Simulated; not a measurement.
Input file:

```
crystal:
  lattice:
    - [5.7891, 0.0, 0.0]
    - [0.0, 5.7891, 0.0]
    - [0.0, 0.0, 5.7891]
  atoms:
    - { symbol: Cu, position: [0.0, 0.0, 0.0] }
    - { symbol: Cu, position: [0.5, 0.0, 0.5] }
    - { symbol: Cu, position: [0.5, 0.5, 0.0] }
    - { symbol: Cu, position: [0.0, 0.5, 0.5] }
    - { symbol: S, position: [0.39878, 0.39878, 0.39878] }
    - { symbol: S, position: [0.10122, 0.60122, 0.89878] }
    - { symbol: S, position: [0.89878, 0.10122, 0.60122] }
    - { symbol: S, position: [0.60122, 0.89878, 0.10122] }
    - { symbol: S, position: [0.60122, 0.60122, 0.60122] }
    - { symbol: S, position: [0.89878, 0.39878, 0.10122] }
    - { symbol: S, position: [0.10122, 0.89878, 0.39878] }
    - { symbol: S, position: [0.39878, 0.10122, 0.89878] }
basis:
  ecutwfc: 420
kpoints:
  mp_grid: { grid: [6, 6, 6] }
hamiltonian:
  xc: pbe
scf:
  occupations: { method: gaussian, width: 0.1 }
output:
  forces: true
  stress: true
  eigenvalues: true
  write_density: true
  write_potential: true
  elf: true
  volumetric_format: npy
relax:
  adjacent_minimum: "off"
  f_tol: 0.005
  max_steps: 80
  cell: { stress_tol: 0.05 }
```

Command:

```sh
dft run input.yaml --threads 8 --pin off --max-ram 22528MiB --backend cpu --events-out ev --progress --plain --runs-dir out
```

Below, planes, directions and counts refer to the conventional cell (a = 5.82 Å, b = 5.82 Å, c = 5.82 Å, α = 90.00°, β = 90.00°, γ = 90.00°).

The fields are those of the relaxed geometry.

Space group Pa-3; computed without spin polarisation.

Computed with DFT PBE, scalar-relativistic, plane waves, PAW.

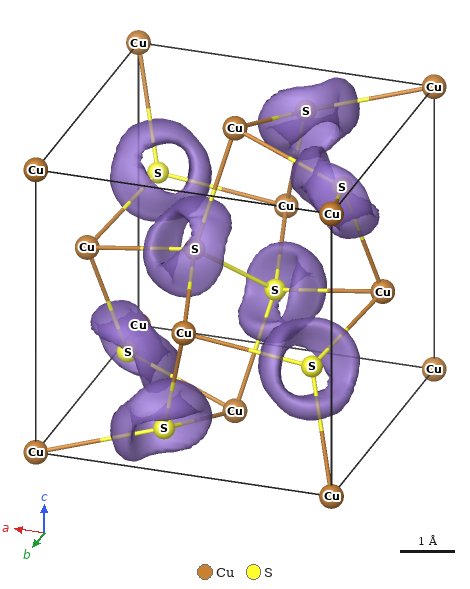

CuS₂. Isosurface of the electron localisation function at 0.85 (purple), seen at an oblique angle. Only the valence region is drawn (cores and ρ < 0.01 e/Å³ removed). Sticks mark near contacts.

Core electrons are frozen (PAW), and the valence fields are smoothed inside the atomic spheres.

**Identify the bonds, lone pairs and shells in this picture.**

The surface consists of eight regions wrapped around S (the valence shell of each), counted in one cell of 12 atoms. Any copies at cell faces, edges or corners count once. Profiles from the grid: S–S (2.04 Å): the ELF peaks at about 0.80 between the atoms. Cu–S (2.47 Å): the ELF peaks at about 0.90 in the valence shell of S, 0.8 Å from its nucleus, and is about 0.45 at the midpoint.

The PBE cell relaxation behind this (12 atoms in its input) needed 52 s (wall time) on 8 threads (processor not recorded). The program was a development build.
